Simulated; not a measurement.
# Geometry relaxation of Ta12Si (part 2 of 2)

Ta12Si (slab, 13 atoms in the cell); DFT PBE, scalar-relativistic, plane waves, PAW, PAW set soft_1, no spin polarisation; cutoff 420 eV, 5×5×1 k-mesh, Gaussian smearing of 0.1 eV. The structure derives from an entry of the Crystallography Open Database. The input holds or restrains some coordinates.

### Output, continued
```
  k-point 0: bands = ["-65.0822", "-65.0487", "-64.9745", "-64.9570", "-64.9487", "-64.9315", "-64.9107", "-64.7541", "-64.7310", "-64.7309", "-64.7021", "-64.5056", "-31.8396", "-31.8274", "-31.8218", "-31.8123", "-31.7591", "-31.7482", "-31.7305", "-31.6794", "-31.6693", "-31.6058", "-31.5682", "-31.5514", "-31.5334", "-31.4679", "-31.3994", "-31.3164", "-31.3076", "-31.2809", "-31.2356", "-31.2238", "-31.2104", "-31.1600", "-31.1569", "-31.1195", "-31.0904", "-31.0810", "-31.0709", "-31.0497", "-31.0369", "-30.9638", "-30.9545", "-30.9544", "-30.9404", "-30.8938", "-30.8650", "-30.8202", "-4.5542", "-3.4633", "-1.9800", "-1.2981", "-1.2971", "-1.2690", "-0.9885", "-0.9274", "-0.8796", "-0.6834", "-0.1224", "-0.0316", "0.0562", "0.1830", "0.1858", "0.3422", "1.1017", "1.4809", "1.6069", "2.0402", "2.0841", "2.1050", "2.2063", "2.3271", "2.3831", "2.5756", "2.6293", "2.6724", "2.7651", "2.8024", "2.8750", "3.0928", "3.3717", "3.5048", "3.5213", "3.5657", "3.6231", "3.6565", "3.6601", "3.8218", "3.8502", "4.4780", "4.7354", "4.7595", "4.8363", "4.9400", "5.0673", "5.2870"]
  k-point 1: bands = ["-65.0798", "-65.0512", "-64.9715", "-64.9569", "-64.9494", "-64.9313", "-64.9132", "-64.7520", "-64.7331", "-64.7282", "-64.7048", "-64.5057", "-31.8218", "-31.8064", "-31.7927", "-31.7828", "-31.7405", "-31.7253", "-31.7095", "-31.6801", "-31.6254", "-31.6240", "-31.5741", "-31.5457", "-31.5166", "-31.4648", "-31.4146", "-31.3094", "-31.2945", "-31.2766", "-31.2653", "-31.2357", "-31.2169", "-31.2061", "-31.1545", "-31.1230", "-31.1099", "-31.1007", "-31.0603", "-31.0550", "-31.0427", "-30.9909", "-30.9858", "-30.9692", "-30.9420", "-30.8993", "-30.8643", "-30.8416", "-4.3351", "-3.3852", "-1.8240", "-1.6486", "-1.0771", "-1.0520", "-0.9571", "-0.7675", "-0.6783", "-0.5484", "-0.0277", "0.0487", "0.2205", "0.2465", "0.2888", "0.5523", "1.2197", "1.3636", "1.5962", "1.7681", "1.8183", "1.9498", "1.9762", "2.1900", "2.4009", "2.6219", "2.6916", "2.7117", "2.7721", "2.8787", "2.9748", "2.9907", "3.0778", "3.1596", "3.4614", "3.6572", "3.6812", "3.7240", "3.8252", "3.9123", "3.9314", "4.0300", "4.4411", "4.5804", "4.8017", "4.9580", "4.9813", "5.1634"]
  k-point 2: bands = ["-65.0744", "-65.0566", "-64.9639", "-64.9569", "-64.9541", "-64.9275", "-64.9197", "-64.7465", "-64.7387", "-64.7211", "-64.7119", "-64.5059", "-31.7827", "-31.7699", "-31.7527", "-31.7119", "-31.7088", "-31.6898", "-31.6813", "-31.6656", "-31.6614", "-31.6073", "-31.5343", "-31.5073", "-31.4737", "-31.4188", "-31.4140", "-31.3940", "-31.3700", "-31.3129", "-31.2524", "-31.2219", "-31.2218", "-31.2027", "-31.1725", "-31.1476", "-31.1246", "-31.1129", "-31.1035", "-31.0881", "-31.0638", "-31.0579", "-31.0268", "-30.9782", "-30.9328", "-30.9236", "-30.8635", "-30.8531", "-3.8431", "-3.1704", "-2.4745", "-1.4468", "-1.0435", "-0.5627", "-0.4856", "-0.3204", "-0.2768", "-0.2051", "-0.1187", "0.1797", "0.2239", "0.5601", "0.5948", "0.9666", "1.1347", "1.1619", "1.2758", "1.3796", "1.5760", "1.8690", "1.9583", "2.1543", "2.1930", "2.3706", "2.4619", "2.5154", "2.6517", "2.8155", "3.0460", "3.1596", "3.2511", "3.3035", "3.3808", "3.5017", "3.5562", "3.6726", "3.9212", "3.9545", "4.0268", "4.0447", "4.1169", "4.1600", "4.3514", "4.5733", "4.6658", "4.6755"]
  k-point 8: bands = ["-65.0739", "-65.0547", "-64.9591", "-64.9546", "-64.9494", "-64.9329", "-64.9283", "-64.7378", "-64.7301", "-64.7293", "-64.7212", "-64.5061", "-31.7226", "-31.7023", "-31.6489", "-31.6431", "-31.6304", "-31.6120", "-31.5972", "-31.5823", "-31.5636", "-31.5412", "-31.5211", "-31.4980", "-31.4835", "-31.4524", "-31.4368", "-31.4220", "-31.3978", "-31.3553", "-31.3416", "-31.3295", "-31.3197", "-31.2662", "-31.2152", "-31.1947", "-31.1553", "-31.1281", "-31.1100", "-31.0903", "-31.0755", "-31.0558", "-31.0406", "-31.0303", "-31.0067", "-30.9264", "-30.9195", "-30.8459", "-3.5879", "-2.4700", "-1.7188", "-1.6418", "-1.0633", "-0.6199", "-0.2314", "-0.0790", "0.2859", "0.4194", "0.4824", "0.7351", "0.7671", "0.9652", "1.0030", "1.0932", "1.1429", "1.2877", "1.4679", "1.4767", "1.5274", "1.5968", "1.7386", "1.8911", "2.0013", "2.0370", "2.1280", "2.2373", "2.4457", "2.5899", "2.8155", "2.8798", "3.0505", "3.2342", "3.3513", "3.3636", "3.4198", "3.5273", "3.5323", "3.6377", "3.8242", "3.8579", "3.9473", "4.0344", "4.1020", "4.3885", "4.4823", "4.5045"]
--- Relaxed structure (4 steps of the walk, 4 accepted, 0 SCFs on fresh bases) ---
  F+E_penalty+E_count = -119820.07695194 eV   max|allowed force component| = 4.812e-3 eV/Å
  atoms:
    - { symbol: Ta, position: [0.25, 0.25, 0.2032997296] }
    - { symbol: Ta, position: [0.25, 0.75, 0.2032997296] }
    - { symbol: Ta, position: [0.75, 0.25, 0.2032997296] }
    - { symbol: Ta, position: [0.75, 0.75, 0.2032997296] }
    - { symbol: Ta, position: [0.0, 0.0, 0.3094166865] }
    - { symbol: Ta, position: [0.0, 0.5, 0.3094166865] }
    - { symbol: Ta, position: [0.5, 0.0, 0.3094166865] }
    - { symbol: Ta, position: [0.5, 0.5, 0.3094166865] }
    - { symbol: Ta, position: [0.25, 0.25, 0.4155132774] }
    - { symbol: Ta, position: [0.25, 0.75, 0.4155132774] }
    - { symbol: Ta, position: [0.75, 0.25, 0.4155132774] }
    - { symbol: Ta, position: [0.75, 0.75, 0.4155132774] }
    - { symbol: Si, position: [0.25, 0.4166666667000001, 0.5277582357331718] }
```

### Trajectory as extended XYZ (Å, eV, eV/Å), 4 frames, from step=1 to step=4
```
13
Lattice="5.9724 0.0000 0.0000 0.0000 5.9724 0.0000 0.0000 0.0000 19.6754" Properties=species:S:1:pos:R:3:forces:R:3 step=1 energy=-119820.06298
Ta    1.4931    1.4931    4.0000    0.0000   0.0155   0.2710
Ta    1.4931    4.4793    4.0000    0.0000   0.0165   0.1113
Ta    4.4793    1.4931    4.0000    0.0000   0.0681   0.0777
Ta    4.4793    4.4793    4.0000    0.0000  -0.1098  -0.0534
Ta    0.0000    0.0000    6.0879   -0.0142  -0.0156  -0.3558
Ta    0.0000    2.9862    6.0879   -0.2072   0.1193  -0.3418
Ta    2.9862    0.0000    6.0879    0.0142  -0.0156  -0.3558
Ta    2.9862    2.9862    6.0879    0.2072   0.1193  -0.3418
Ta    1.4931    1.4931    8.1754    0.0000   0.2515   0.1323
Ta    1.4931    4.4793    8.1754    0.0000  -1.0458   0.9598
Ta    4.4793    1.4931    8.1754    0.0000   0.0028   0.2631
Ta    4.4793    4.4793    8.1754    0.0000  -0.0940   0.0874
Si    1.4931    2.4885   10.4441    0.0000   0.6880  -0.4537
13
Lattice="5.9724 0.0000 0.0000 0.0000 5.9724 0.0000 0.0000 0.0000 19.6754" Properties=species:S:1:pos:R:3:forces:R:3 step=2 energy=-119820.07607
Ta    1.4931    1.4931    4.0000    0.0000   0.0168   0.2882
Ta    1.4931    4.4793    4.0000    0.0000   0.0138   0.1250
Ta    4.4793    1.4931    4.0000    0.0000   0.0677   0.0828
Ta    4.4793    4.4793    4.0000    0.0000  -0.1207  -0.0535
Ta    0.0000    0.0000    6.0879   -0.0284  -0.0138  -0.3714
Ta    0.0000    2.9862    6.0879   -0.2230   0.1269  -0.3700
Ta    2.9862    0.0000    6.0879    0.0284  -0.0138  -0.3714
Ta    2.9862    2.9862    6.0879    0.2230   0.1269  -0.3700
Ta    1.4931    1.4931    8.1754    0.0000  -0.0480  -0.4144
Ta    1.4931    4.4793    8.1754    0.0000  -1.0605   1.0085
Ta    4.4793    1.4931    8.1754    0.0000  -0.0195   0.2544
Ta    4.4793    4.4793    8.1754    0.0000  -0.0799   0.0692
Si    1.4931    2.4885   10.3699    0.0000   1.0040   0.1226
13
Lattice="5.9724 0.0000 0.0000 0.0000 5.9724 0.0000 0.0000 0.0000 19.6754" Properties=species:S:1:pos:R:3:forces:R:3 step=3 energy=-119820.07695
Ta    1.4931    1.4931    4.0000    0.0000   0.0164   0.2849
Ta    1.4931    4.4793    4.0000    0.0000   0.0143   0.1223
Ta    4.4793    1.4931    4.0000    0.0000   0.0677   0.0819
Ta    4.4793    4.4793    4.0000    0.0000  -0.1186  -0.0533
Ta    0.0000    0.0000    6.0879   -0.0256  -0.0141  -0.3682
Ta    0.0000    2.9862    6.0879   -0.2200   0.1257  -0.3645
Ta    2.9862    0.0000    6.0879    0.0256  -0.0141  -0.3682
Ta    2.9862    2.9862    6.0879    0.2200   0.1257  -0.3645
Ta    1.4931    1.4931    8.1754    0.0000   0.0148  -0.3021
Ta    1.4931    4.4793    8.1754    0.0000  -1.0584   0.9984
Ta    4.4793    1.4931    8.1754    0.0000  -0.0150   0.2554
Ta    4.4793    4.4793    8.1754    0.0000  -0.0831   0.0727
Si    1.4931    2.4885   10.3838    0.0000   0.9386   0.0052
13
Lattice="5.9724 0.0000 0.0000 0.0000 5.9724 0.0000 0.0000 0.0000 19.6754" Properties=species:S:1:pos:R:3:forces:R:3 step=4 energy=-119820.07695
Ta    1.4931    1.4931    4.0000    0.0000   0.0164   0.2848
Ta    1.4931    4.4793    4.0000    0.0000   0.0143   0.1223
Ta    4.4793    1.4931    4.0000    0.0000   0.0677   0.0819
Ta    4.4793    4.4793    4.0000    0.0000  -0.1186  -0.0533
Ta    0.0000    0.0000    6.0879   -0.0256  -0.0140  -0.3682
Ta    0.0000    2.9862    6.0879   -0.2200   0.1257  -0.3645
Ta    2.9862    0.0000    6.0879    0.0256  -0.0140  -0.3682
Ta    2.9862    2.9862    6.0879    0.2200   0.1257  -0.3645
Ta    1.4931    1.4931    8.1754    0.0000   0.0149  -0.3019
Ta    1.4931    4.4793    8.1754    0.0000  -1.0585   0.9986
Ta    4.4793    1.4931    8.1754    0.0000  -0.0150   0.2555
Ta    4.4793    4.4793    8.1754    0.0000  -0.0831   0.0727
Si    1.4931    2.4885   10.3838    0.0000   0.9385   0.0048
```

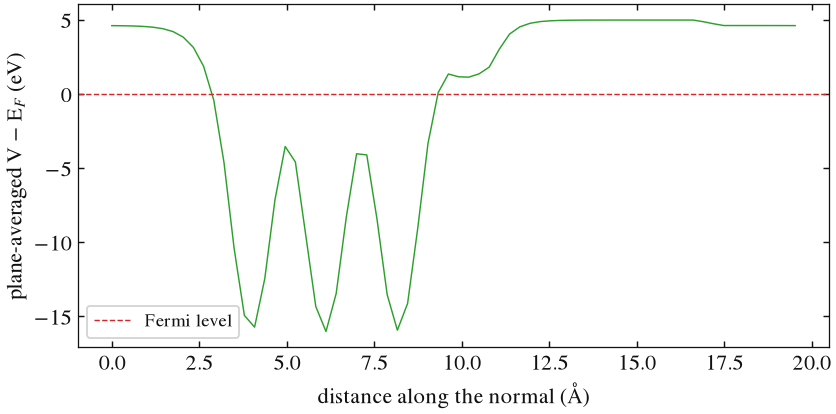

*Plane average of the electrostatic potential energy of an electron across the cell, from the Fermi level.*

The vacuum level lies 4.98 eV above the Fermi level on the upper side and 4.61 eV on the lower.

The run was set up as follows.

### The input
```yaml
crystal:
  lattice:
    - [5.9723607044, 0.0, 0.0]
    - [0.0, 5.9723607044, 0.0]
    - [0.0, 0.0, 19.6753827862]
  atoms:
    - { symbol: Ta, position: [0.25, 0.25, 0.2032997296] }
    - { symbol: Ta, position: [0.25, 0.75, 0.2032997296] }
    - { symbol: Ta, position: [0.75, 0.25, 0.2032997296] }
    - { symbol: Ta, position: [0.75, 0.75, 0.2032997296] }
    - { symbol: Ta, position: [0.0, 0.0, 0.3094166865] }
    - { symbol: Ta, position: [0.0, 0.5, 0.3094166865] }
    - { symbol: Ta, position: [0.5, 0.0, 0.3094166865] }
    - { symbol: Ta, position: [0.5, 0.5, 0.3094166865] }
    - { symbol: Ta, position: [0.25, 0.25, 0.4155132774] }
    - { symbol: Ta, position: [0.25, 0.75, 0.4155132774] }
    - { symbol: Ta, position: [0.75, 0.25, 0.4155132774] }
    - { symbol: Ta, position: [0.75, 0.75, 0.4155132774] }
    - { symbol: Si, position: [0.25, 0.4166666667, 0.5308224831] }
basis:
  ecutwfc: 420
kpoints:
  mp_grid: { grid: [5, 5, 1] }
hamiltonian:
  xc: pbe
  pseudopotentials: { kind: paw, paw: { folder: soft_1 } }
scf:
  occupations: { method: gaussian, width: 0.1 }
output:
  forces: true
  eigenvalues: true
relax:
  adjacent_minimum: "off"
  f_tol: 0.025
  max_steps: 16
  constraints:
    - { sites: [0, 1, 2, 3, 4, 5, 6, 7, 8, 9, 10, 11] }
    - { sites: [12], fix: xy }
efield:
  axis: 3
  dipole_correction: true
  ramp_width: 0.04
```

Command:
```bash
dft run input.yaml --threads 4 --pin off --max-ram 12288MiB --backend cpu --events-out ev --progress --plain --runs-dir out
```

### Results in brief

| quantity | value |
| --- | --- |
| outcome | converged under the restraints of the input |
| electrons treated | 160 |
| free energy | −119820.0770 eV |
| work function, top face | 4.98 eV |
| work function, bottom face | 4.61 eV |
| Fermi energy | 3.094 eV |
| gap on the k-point mesh | none (metallic) |
| final volume | 701.80 Å³ |
| work function (upper face) | 4.98 eV |
| largest force (length of the vector) at the end, held atoms and coordinates included | 1.455 eV/Å |
| hardware | 4 threads of Intel Xeon @ 2.50GHz (Skylake/Cascade Lake), 32 GiB of memory available, shared host |
| wall time | 53 s (CPU time 3.4 min) |
| peak memory | 1.8 GiB |

### Remarks

Spin–orbit coupling is left out, which matters for Ta.
